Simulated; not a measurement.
**TiSi: single-point calculation (part 1 of 2)**

The run: single-point calculation of TiSi (Cmmm, 2 atoms in the cell). Method and program: DFT, r2SCAN, PAW with the program's default frozen-core files, scalar-relativistic, spin-polarised.

The structure derives from a Materials Project entry. It belongs to a series of runs on one base structure; here: free moments from the typed start, PAW files. Figures and captions count atoms from 1; the log counts them from 0 in places.

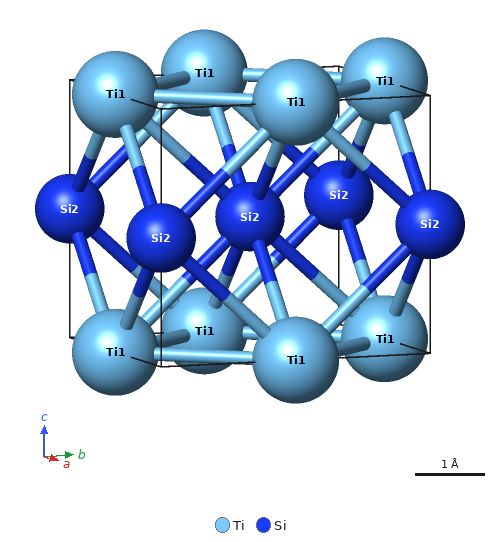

The structure (ball-and-stick view of the cell 2 times as large as that of the calculation, set on its symmetry axes, seen slightly off an axis; atoms are numbered from 1 in the order of the input).

### Results in brief

```json
{"quantity": "outcome", "value": "converged"}
{"quantity": "space group (tolerance 0.01 Å)", "value": "Cmmm (65)"}
{"quantity": "electrons treated", "value": "16"}
{"quantity": "free energy", "value": "−3144.5106 eV"}
{"quantity": "Fermi energy", "value": "13.419 eV"}
{"quantity": "net moment of the cell", "value": "0.00 μB"}
{"quantity": "integrated absolute moment", "value": "0.00 μB"}
{"quantity": "pressure", "value": "−1.82 GPa"}
{"quantity": "electronic character", "value": "metal"}
{"quantity": "largest force (length of the vector)", "value": "under 0.001 eV/Å"}
{"quantity": "hardware", "value": "1 thread of Intel Xeon (Emerald Rapids), 16 GiB of memory available, shared host"}
{"quantity": "wall time", "value": "80 s"}
{"quantity": "peak memory", "value": "0.66 GiB"}
```

### Remarks

Warnings of the run: starting moments were lost or changed; no lower state was ruled out.

### The input
```yaml
crystal:
  lattice:
    - [1.816178, -2.117624, 0.0]
    - [1.816178, 2.117624, 0.0]
    - [0.0, 0.0, 3.803934]
  atoms:
    - { symbol: Ti, position: [0.5, 0.5, 0.0], spin: 1.0 }
    - { symbol: Si, position: [0.0, 0.0, 0.5] }
magnetization:
  spin_polarized: true
kpoints:
  mp_grid: { grid: [14, 14, 10] }
scf:
  occupations: { method: fermi_dirac, width: 0.05 }
  lower_state_search: "off"
hamiltonian:
  xc: r2scan
  pseudopotentials: { kind: paw }
output:
  forces: true
  stress: true
  eigenvalues: true
  populations: true
  dos: { projected: true, de: 0.1, e_range: [-8, 5] }
  write_density: true
  write_potential: true
  elf: true
  volumetric_format: npy
```

Launched with:
```bash
dft run input.yaml --threads 1 --pin off --max-ram 3072MiB --backend cpu --events-out ev --progress --plain --runs-dir out
```

### Log
```
Engine: dft, x86_64-unknown-linux-gnu
Pseudopotentials: kind: paw
Pseudopotential: Ti, paw, valence charge 12, recommended cutoff 500 eV (meta_gga), Ti.paw
Pseudopotential: Si, paw, valence charge 4, recommended cutoff 500 eV (meta_gga), Si.paw
Functional definition: r2SCAN
  parameter k0 = 0.174
  parameter k1 = 0.065
  parameter a1 = 4.9479
  exchange = r2scan_x(k0 = k0, k1 = k1, a1 = a1)
  correlation = r2scan_c
Crystal: 2 atoms, lattice volume = 29.260 Å³
Basis set: ecut = 500 eV, 741 PW (Γ), exchange–correlation on 96×96×120 points (64 copies of the dense FFT grid, shifted against one another)
Bands: 13, of which v1, the nominal top of the filled ones, is band 8 counted from 1 (7 counted from 0)
Symmetry: 8 space group operations
Space group: Cmmm (ITA 65), of the structure as read, at distance tolerance 3.1e-5 Å
Magnetic group: BNS 65.481 (UNI 579), of the structure as read, at distance tolerance 3.1e-5 Å
k-points: 342 of 1960
Non-local potential: Ti, projectors of the file, l = 0: 3, l = 1: 2, l = 2: 3, l = 3: 1
Non-local potential: Si, projectors of the file, l = 0: 2, l = 1: 2, l = 2: 2
PAW form: soft (Blöchl's): semilocal exchange-correlation on the pseudo side does not see the compensation charge
PAW frozen core: Ti, regenerated for the run's functional (the file was generated under x = pbe(κ = 0.804, μ = 0.2195149727645171), c = pbe(β = 0.06672455060314922))
PAW frozen core: Si, regenerated for the run's functional (the file was generated under x = pbe(κ = 0.804, μ = 0.2195149727645171), c = pbe(β = 0.06672455060314922))
PAW one-centre angular grid: Ti, 590 points (default); XC on 160 Gauss nodes
PAW one-centre angular grid: Si, 302 points (default); XC on 160 Gauss nodes
Initial density: superposition of atomic densities (chi_scale 0.1, normalization cell)
Starting moments: Σ|m| = 1 μB on 1 of 2 sites
Initial wavefunctions: pseudopotential atomic-orbital guess
Functional: x = r2scan, c = r2scan; τ floored in thin density (d = 2e-4 eV/Å³)
SCF iter   1: F=-3144.244474 eV  HF=-3144.339537 eV  |F-HF|=9.51e-2  |Δ(HF+E_count)|=         —  Δρ=5.51e-2 (↑5.51e-2 ↓2.68e-2)  dr2=6.13e-1  dr2_τ=1.76e-2  dr2_m=3.46e-1  M=0.353 μB ∫|m|=0.413 μB  β_m=0.30  ethr=3.10e-3  ⟨swp⟩=5.0  Hψ=50932  notcnv=0
preconditioner: auto → none  [metal: Δε(μ)=0.005 eV  Ē_g=7.596 eV  σ=0.050 eV  W_gap=0.02  n_scr=6 (ndim 8)  ℏωp=19.4 eV  f_vac=0.000  D(μ)=1.11/eV (n_scr^D=6)  sad-step TF]
SCF iter   2: F=-3144.407307 eV  HF=-3144.418545 eV  |F-HF|=1.12e-2  |Δ(HF+E_count)|=   7.90e-2  Δρ=3.75e-2 (↑3.75e-2 ↓2.39e-2)  dr2=2.86e-1  dr2_τ=4.29e-3  dr2_m=1.93e-1  M=0.314 μB ∫|m|=0.374 μB  β_m=0.30  ethr=3.10e-3  ⟨swp⟩=2.0  Hψ=20123  notcnv=0  defer=229  κ⁻¹=1.0e0(r=1)
SCF iter   3: F=-3144.478711 eV  HF=-3144.430662 eV  |F-HF|=4.80e-2  |Δ(HF+E_count)|=   1.21e-2  Δρ=2.28e-2 (↑2.28e-2 ↓2.05e-2)  dr2=3.71e-2  dr2_τ=2.53e-3  dr2_m=1.15e-1  M=0.265 μB ∫|m|=0.327 μB  β_m=0.30  ethr=1.79e-3  ⟨swp⟩=2.8  Hψ=18301  notcnv=0  defer=230  κ⁻¹=1.3e-1(r=2)
SCF iter   4: F=-3144.491177 eV  HF=-3144.460703 eV  |F-HF|=3.05e-2  |Δ(HF+E_count)|=   3.00e-2  Δρ=1.72e-2 (↑1.60e-2 ↓1.72e-2)  dr2=3.08e-3  dr2_τ=1.42e-3  dr2_m=7.22e-2  M=0.220 μB ∫|m|=0.282 μB  β_m=0.30  ethr=2.32e-4  ⟨swp⟩=2.5  Hψ=19042  notcnv=0  defer=225  κ⁻¹=2.8e-3(r=3)
SCF iter   5: F=-3144.497308 eV  HF=-3144.478068 eV  |F-HF|=1.92e-2  |Δ(HF+E_count)|=   1.74e-2  Δρ=1.34e-2 (↑1.31e-2 ↓1.34e-2)  dr2=1.80e-4  dr2_τ=8.59e-4  dr2_m=4.69e-2  M=0.181 μB ∫|m|=0.241 μB  β_m=0.30  ethr=1.92e-5  ⟨swp⟩=2.4  Hψ=20567  notcnv=0  defer=207  κ⁻¹=6.6e-5(r=4)
SCF iter   6: F=-3144.501087 eV  HF=-3144.488233 eV  |F-HF|=1.29e-2  |Δ(HF+E_count)|=   1.02e-2  Δρ=1.08e-2 (↑1.08e-2 ↓1.06e-2)  dr2=7.20e-5  dr2_τ=5.26e-4  dr2_m=3.06e-2  M=0.150 μB ∫|m|=0.207 μB  β_m=0.30  ethr=1.13e-6  ⟨swp⟩=2.0  Hψ=17443  notcnv=0  defer=198  κ⁻¹=1.3e-5(r=5)
SCF iter   7: F=-3144.503752 eV  HF=-3144.495077 eV  |F-HF|=8.68e-3  |Δ(HF+E_count)|=   6.84e-3  Δρ=8.71e-3 (↑8.59e-3 ↓8.71e-3)  dr2=1.02e-5  dr2_τ=3.28e-4  dr2_m=2.01e-2  M=0.125 μB ∫|m|=0.178 μB  β_m=0.30  ethr=4.50e-7  ⟨swp⟩=2.0  Hψ=14645  notcnv=0  defer=196  κ⁻¹=4.9e-6(r=6)
SCF iter   8: F=-3144.505634 eV  HF=-3144.499664 eV  |F-HF|=5.97e-3  |Δ(HF+E_count)|=   4.59e-3  Δρ=7.07e-3 (↑7.07e-3 ↓7.00e-3)  dr2=1.09e-5  dr2_τ=2.07e-4  dr2_m=1.33e-2  M=0.104 μB ∫|m|=0.153 μB  β_m=0.52  ethr=6.35e-8  ⟨swp⟩=2.9  Hψ=15688  notcnv=0  defer=194
Mixer restart at iter 8: flushing history
spin-set hold released at iteration 8 (site moments contracting): the magnetisation degrees of freedom join the quasi-Newton model from the next iteration; the mixer history was flushed
SCF iter   9: F=-3144.507436 eV  HF=-3144.503994 eV  |F-HF|=3.44e-3  |Δ(HF+E_count)|=   4.33e-3  Δρ=4.49e-3 (↑4.49e-3 ↓4.47e-3)  dr2=2.01e-5  dr2_τ=9.65e-5  dr2_m=5.37e-3  M=0.080 μB ∫|m|=0.123 μB  β_m=1.20  ethr=6.35e-8  ⟨swp⟩=3.0  Hψ=16283  notcnv=0  defer=195  κ⁻¹=1.0e0(r=1)
SCF iter  10: F=-3144.510105 eV  HF=-3144.508177 eV  |F-HF|=1.93e-3  |Δ(HF+E_count)|=   4.18e-3  Δρ=5.94e-4 (↑5.94e-4 ↓5.66e-4)  dr2=1.57e-5  dr2_τ=5.68e-6  dr2_m=8.14e-5  M=0.028 μB ∫|m|=0.047 μB  β_m=0.95  ethr=6.35e-8  ⟨swp⟩=3.0  Hψ=17564  notcnv=0  defer=194  κ⁻¹=3.1e-3(r=2)
SCF iter  11: F=-3144.510483 eV  HF=-3144.509711 eV  |F-HF|=7.72e-4  |Δ(HF+E_count)|=   1.53e-3  Δρ=1.99e-4 (↑1.83e-4 ↓1.99e-4)  dr2=4.16e-6  dr2_τ=4.10e-7  dr2_m=7.21e-6  M=0.013 μB ∫|m|=0.021 μB  β_m=1.20  ethr=6.35e-8  ⟨swp⟩=2.9  Hψ=16955  notcnv=0  defer=190  κ⁻¹=9.2e-4(r=3)
SCF iter  12: F=-3144.510563 eV  HF=-3144.510296 eV  |F-HF|=2.67e-4  |Δ(HF+E_count)|=   5.85e-4  Δρ=7.68e-5 (↑7.68e-5 ↓7.66e-5)  dr2=9.89e-7  dr2_τ=4.46e-8  dr2_m=9.35e-7  M=0.007 μB ∫|m|=0.010 μB  β_m=1.20  ethr=2.60e-8  ⟨swp⟩=2.7  Hψ=15310  notcnv=0  defer=189  κ⁻¹=2.0e-4(r=4)
SCF iter  13: F=-3144.510586 eV  HF=-3144.510524 eV  |F-HF|=6.21e-5  |Δ(HF+E_count)|=   2.27e-4  Δρ=4.68e-5 (↑3.70e-5 ↓4.68e-5)  dr2=1.86e-7  dr2_τ=2.09e-8  dr2_m=3.44e-7  M=0.003 μB ∫|m|=0.005 μB  β_m=0.98  ethr=6.18e-9  ⟨swp⟩=2.5  Hψ=14816  notcnv=0  defer=189  κ⁻¹=3.4e-5(r=5)
SCF iter  14: F=-3144.510592 eV  HF=-3144.510583 eV  |F-HF|=9.07e-6  |Δ(HF+E_count)|=   5.92e-5  Δρ=1.80e-5 (↑1.76e-5 ↓1.80e-5)  dr2=3.70e-8  dr2_τ=3.62e-9  dr2_m=6.21e-8  M=0.001 μB ∫|m|=0.002 μB  β_m=0.69  ethr=6.25e-10  ⟨swp⟩=10.9  Hψ=61583  notcnv=0  κ⁻¹=4.3e-6(r=6)
SCF iter  15: F=-3144.510593 eV  HF=-3144.510592 eV  |F-HF|=1.04e-6  |Δ(HF+E_count)|=   8.94e-6  Δρ=5.92e-6 (↑5.92e-6 ↓5.37e-6)  dr2=3.51e-9  dr2_τ=2.95e-10  dr2_m=6.61e-9  M=0.000 μB ∫|m|=0.001 μB  β_m=1.20  ethr=2.31e-10  ⟨swp⟩=8.7  Hψ=57733  notcnv=0  κ⁻¹=4.5e-7(r=7)
SCF iter  16: F=-3144.510593 eV  HF=-3144.510593 eV  |F-HF|=1.58e-7  |Δ(HF+E_count)|=   9.88e-7  Δρ=2.23e-6 (↑2.23e-6 ↓2.23e-6)  dr2=1.66e-10  dr2_τ=6.82e-11  dr2_m=1.27e-9  M=0.000 μB ∫|m|=0.000 μB  β_m=1.20  ethr=2.19e-11  ⟨swp⟩=8.0  Hψ=47602  notcnv=0  κ⁻¹=9.5e-8(r=8)
iter 17 did not close the SCF: its close was put off for a magnetic moment that had not settled (scf_convergence_deferred on its scf_iter line)
SCF iter  17: F=-3144.510593 eV  HF=-3144.510593 eV  |F-HF|=3.56e-8  |Δ(HF+E_count)|=   1.38e-7  Δρ=7.77e-7 (↑7.28e-7 ↓7.77e-7)  dr2=3.81e-11  dr2_τ=6.37e-12  dr2_m=1.34e-10  M=0.000 μB ∫|m|=0.000 μB  β_m=1.20  ethr=1.04e-12  ⟨swp⟩=7.0  Hψ=43593  notcnv=0  κ⁻¹=1.9e-8(r=8)
iter 18 did not close the SCF: its close was put off for a magnetic moment that had not settled (scf_convergence_deferred on its scf_iter line)
SCF iter  18: F=-3144.510593 eV  HF=-3144.510593 eV  |F-HF|=9.40e-9  |Δ(HF+E_count)|=   2.88e-8  Δρ=4.20e-7 (↑3.72e-7 ↓4.20e-7)  dr2=8.41e-12  dr2_τ=2.02e-12  dr2_m=3.69e-11  M=0.000 μB ∫|m|=0.000 μB  β_m=1.20  ethr=1.00e-12  ⟨swp⟩=4.0  Hψ=39203  notcnv=0  κ⁻¹=1.2e-7(r=8)
SCF iter  19: F=-3144.510593 eV  HF=-3144.510593 eV  |F-HF|=1.11e-9  |Δ(HF+E_count)|=   9.14e-9  Δρ=1.53e-7 (↑1.37e-7 ↓1.53e-7)  dr2=1.35e-12  dr2_τ=2.57e-13  dr2_m=4.96e-12  M=0.000 μB ∫|m|=0.000 μB  ethr=1.00e-12  ⟨swp⟩=4.0  Hψ=38703  notcnv=0
WARN: the starting moments were not kept: the SCF closed with an absolute magnetisation of 1.8e-5 μB, where they sum to 1 μB in size (1 site). That is at most 0.1 of that sum. Measured as dr2_m measures the in/out step, that magnetisation stands 1.2e-10 eV from none, at or under the dr2_threshold of 1.0e-7 eV: it is no larger than a step whose dr2_m would equal this threshold. The system may hold no moment; this SCF shows only that its start led to no more than that. To try another start: raise the starting moments (crystal.atoms[].spin, magnetization.per_species, magnetization.initial_magnetization, or on a non-collinear deck that types none of these the spinor_matrix: blocks that start its atoms; where the total moment is fixed, keep their sum and leave initial_magnetization as it is; typed ones take the place of any that the run laid by itself, positive ones on a crystal's lanthanoids without a Hubbard term where scf.initial_density.shell_occupations: [] is typed) or, if the notice of its spin-set hold's release reads "site moments contracting" or "site moments show no strong build", lengthen the hold (scf.mixing.spin_hold: { on: { confirm: 4 } }). Each may lead to a state that holds a moment. A second SCF, from the converged charge density, with the starting moments and any scf.initial_density.shell_occupations laid on it anew, would have followed, and was not run: the deck does not ask for one (magnetization.retry_lost_moments is false, the default). To let it run, set magnetization.retry_lost_moments: true and run the deck again, where that key's refused combinations let it; where memory then withholds it, that run's warning says so.
SCF 1 converged in 19 iterations: F = -3144.510593 eV  dr2 = 1.35e-12
  greatest PAW one-centre occupation: 1.002 electrons in one spin orbital (limit 2), on the Ti atom at site 0 (counted from 0), in its partial waves of l = 1
```
